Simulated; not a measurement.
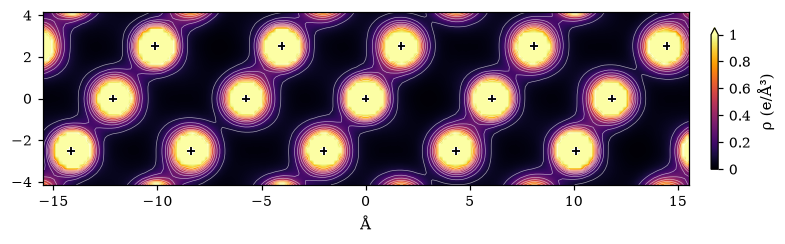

The valence pseudo-density on a plane through atoms (crosses mark nuclei in the plane).

Level of theory: DFT PBEsol, scalar-relativistic, plane waves, PAW.

Candidates:
A. TaRu, a = 3.19 Å, b = 3.19 Å, c = 3.19 Å, α = 90.00°, β = 90.00°, γ = 90.00°. Space group P4mm; changed on purpose from its base cell (all Ta atoms moved +0.013 Å, as atom 1 along Cartesian [0 0 1]); computed pressure about −11 GPa in this cell; computed without spin polarisation.
B. Bi$_{2}$Te$_{3}$, a = 4.38 Å, b = 4.38 Å, c = 30.32 Å, α = 90.00°, β = 90.00°, γ = 120.00°. Space group R-3m.
C. Ta$_{2}$N, a = 5.28 Å, b = 3.08 Å, c = 4.82 Å, α = 90.00°, β = 90.00°, γ = 90.00°. Space group C2/m; a structure from a database of computed crystals, not necessarily the ambient phase; changed on purpose from its base cell (strain -0.0100 x Voigt [0, 1, 0, 0, 0, 0], atoms carried along); computed pressure about 3 GPa in this cell; computed without spin polarisation.

**Which system is this?**

Candidate B: Bi$_{2}$Te$_{3}$ on the (110) plane of the conventional cell, which holds Bi and Te. Bi–Te (3.06 Å): ρ is about 0.29 e/Å³ halfway. Bi–Te (3.23 Å): ρ is about 0.21 e/Å³ halfway.

Wall time of the runs: PBEsol single point (2 runs, 2 to 3 atoms), 34 to 52 s each on one thread of Intel Xeon Platinum 8259CL (Skylake/Cascade Lake); PBEsol cell relaxation (5 atoms), 5.8 min on one thread of AMD EPYC 7R43 (Zen 3). The times give a sense of scale, and aren't a controlled comparison. The hosts were shared, and the program was a development build.
